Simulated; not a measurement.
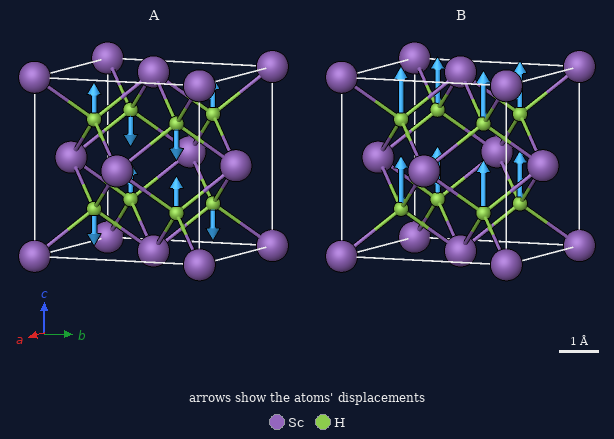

Modes of solid ScH2 at 1.02 times its rest volume, space group Fm-3m (No. 225), at the zone centre (one member of each degenerate set). The blue arrows give the relative displacements of the atoms. A ball-and-stick model of the conventional cell (4 times the calculation's cell), seen slightly off an axis. Lengths and directions refer to the drawn axes.

The calculation used an electronic-structure code, DFT LDA, scalar-relativistic, plane waves, PAW.

The frequencies depend somewhat on the k-mesh and the smearing.

### Give the symmetry species and the selection rules of each.

A is T₂g, Raman-active by symmetry (1204 cm⁻¹). B is T₁u, infrared-active by symmetry (1021 cm⁻¹). The crystal has a centre of inversion, so no mode is both. In a metal the free carriers screen the infrared response.

Timing: the LDA phonon run behind this took 27 s on one thread (processor not recorded). The program was a development build.
